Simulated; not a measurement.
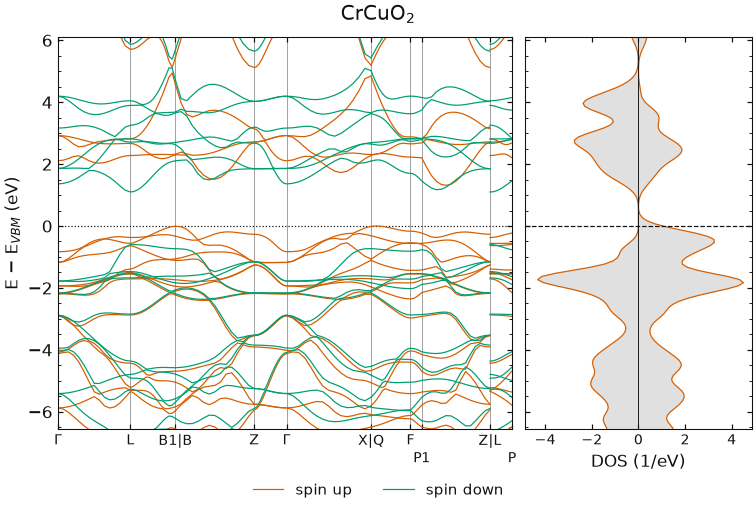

What does this figure show?

Band structure and density of states of CrCuO₂, space group R-3m (No. 166), 4 atoms in the primitive cell (a = 2.973 Å, c = 17.100 Å (hexagonal axes)). PBE, built-in PAW earlier set, collinear spin, ferromagnetic start, no spin-orbit coupling, 10×10×10 k mesh, 930 eV cutoff. Energies are counted from the top of the valence band. Spin-down states are drawn negative. The DOS curve is built from the levels of the k mesh with Gaussians 0.55 eV wide, which also blur the band edges; ripples of that width can come from the mesh.

The bands leave a gap. The gap along this path is 1.10 eV and indirect, from the valence-band top between Q and F to the conduction-band bottom at L; the smallest direct gap within one spin is 1.61 eV, between P1 and Z. The top filled level has spin up and the bottom empty one spin down. The two spin channels differ: the cell has a net moment of 3.0 μB, with spin up in the majority.

The run ends ferromagnetic, with 3.00 μB a cell. The magnetic state is the one that this start led to; another may lie lower. LDA, GGA and most meta-GGA functionals understate gaps. The cell is at 4 GPa in this functional. In reduced coordinates of the cell that was run, L is (0.5, 0, 0), B1 is (0.5, 0.182, −0.182), B is (0.818, 0.5, 0.182), Z is (0.5, 0.5, 0.5), X is (0.341, 0, −0.341), Q is (0.659, 0.341, 0), F is (0.5, 0.5, 0), P1 is (0.659, 0.659, 0.182) and P is (0.818, 0.341, 0.341).

Run time: the PBE band structure behind this (4 atoms in its input) took 72 s (wall time) on 2 threads of Arm Neoverse V1, with a peak memory of 1 GiB. Command: `dft run input.yaml --threads 2 --pin off --max-ram 5120MiB --backend cpu --events-out ev --progress --plain --runs-dir out`. The host was shared, so the time is rough. The program was a development build.
